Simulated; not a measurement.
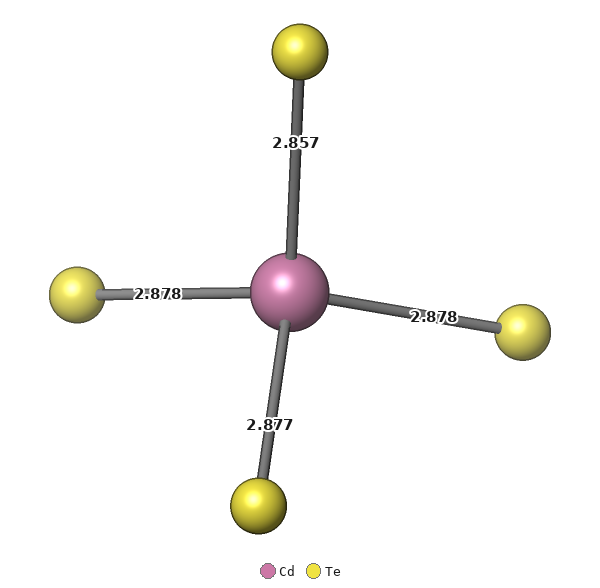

The surroundings of site Cd1 (at 0.500, 0.348, 0.000) in CdTe in space group Cmc2_1, with bond lengths in Å.

Origin of the cell: the input geometry of an electronic-structure calculation (not necessarily at equilibrium).

```
CELL_PARAMETERS angstrom
4.72108 0.00000 0.00000
0.00000 8.07230 0.00000
0.00000 0.00000 7.63690
ATOMIC_POSITIONS crystal
Cd 0.50000 0.34847 0.00017
Cd 0.50000 0.65153 0.50017
Te 0.50000 0.68219 0.12483
Te 0.50000 0.31781 0.62483
Cd 0.00000 0.84847 0.00017
Cd 0.00000 0.15153 0.50017
Te 0.00000 0.18219 0.12483
Te 0.00000 0.81781 0.62483
```

Bond valence s = exp((R0 − d)/b), R0 fitted to published crystal structures with b = 0.37 Å; R0 in Å: Cd2+–Te 2.556.

Q: Calculate the bond-valence sum of Cd1 from the bonds drawn.

A: 1 × 0.443 + 1 × 0.420 + 2 × 0.419 = 1.70 v.u., against a formal valence of 2: underbonded (bonds long for this ion) by 0.30.

Q: And over the whole structure?

A:
```
site              x, y, z  formal valence  bond-valence sum  difference
 Cd1  0.500, 0.348, 0.000              +2              1.70       -0.30
 Te1  0.500, 0.682, 0.125              −2              1.70       -0.30
```

These sums include all anions within 5 Å. The global instability index (root mean square of the differences over all atoms) is 0.30 v.u.: above 0.2, which by the usual rule of thumb marks a strained structure, or a parameter that doesn't suit the bond. The cell was not relaxed for this table, and a volume that is off by a few per cent shifts all sums together.

Time and hardware: the LDA single point behind this (4 atoms in its input) was stopped at its time limit after 29 s of wall time on one thread (processor not recorded). The program was a development build.
